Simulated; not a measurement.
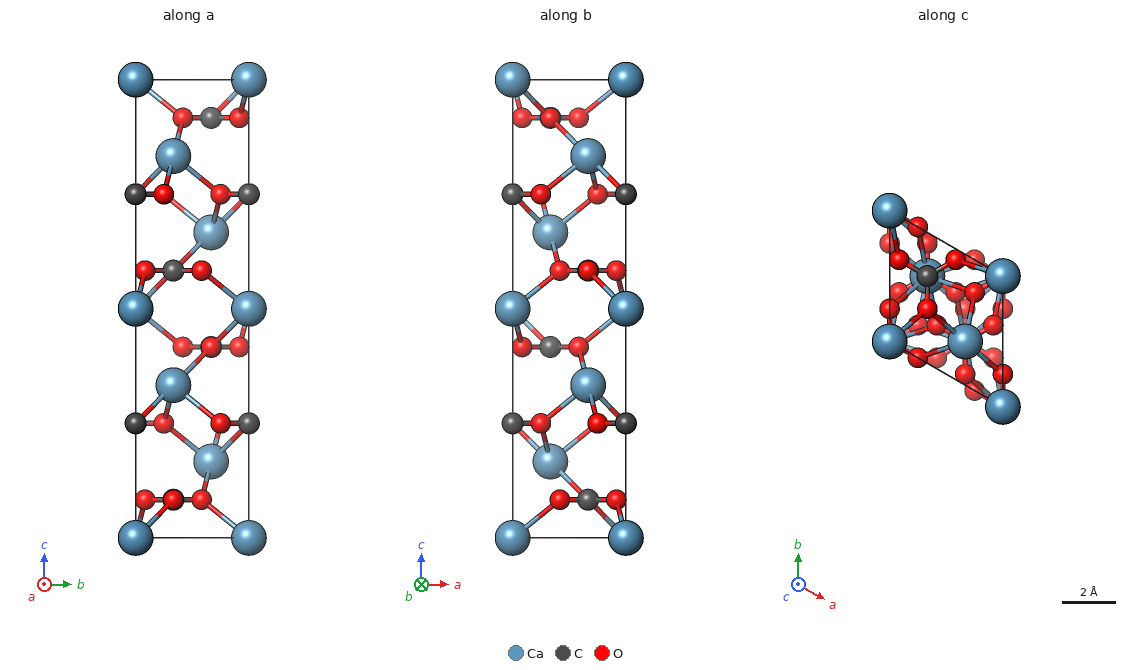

Drawn in the ball-and-stick manner and seen along the a axis, along the b axis and along the c axis. The lines enclose the conventional unit cell; boundary atoms appear with their images.

Unit-cell dimensions: a = 4.96 Å, b = 4.96 Å, c = 17.37 Å, α = 90.00°, β = 90.00°, γ = 120.00°.

Bonding distances used: C–O up to 1.65 Å, Ca–O up to 3.00 Å (cut-off distances).

The composition is CaCO₃.

What kind of lattice is this?

Rhombohedral (trigonal R) lattice; the crystal system is trigonal.

What is C bonded to?

Each C has three O in a trigonal planar arrangement at about 1.2 Å.

How far does the bonding extend?

With all bonds counted the structure is a three-dimensional framework. Leaving out the bonds to Ca, what remains is separate CO3 groups.

The model is a structure as deposited in the Crystallography Open Database, scaled to 99.0 % of the listed volume; its atoms and cell weren't optimised. It was run through an electronic-structure code as a DFT input.

At this level of theory the cell isn't at rest (compressed, at 10 GPa and force components up to 3.9 eV/Å), so its distances can differ from those at equilibrium, the more so the softer the solid.

Cost: the run behind this (10 atoms in its input) took 76 s (wall time) on one thread (processor not recorded). The program was a development build.
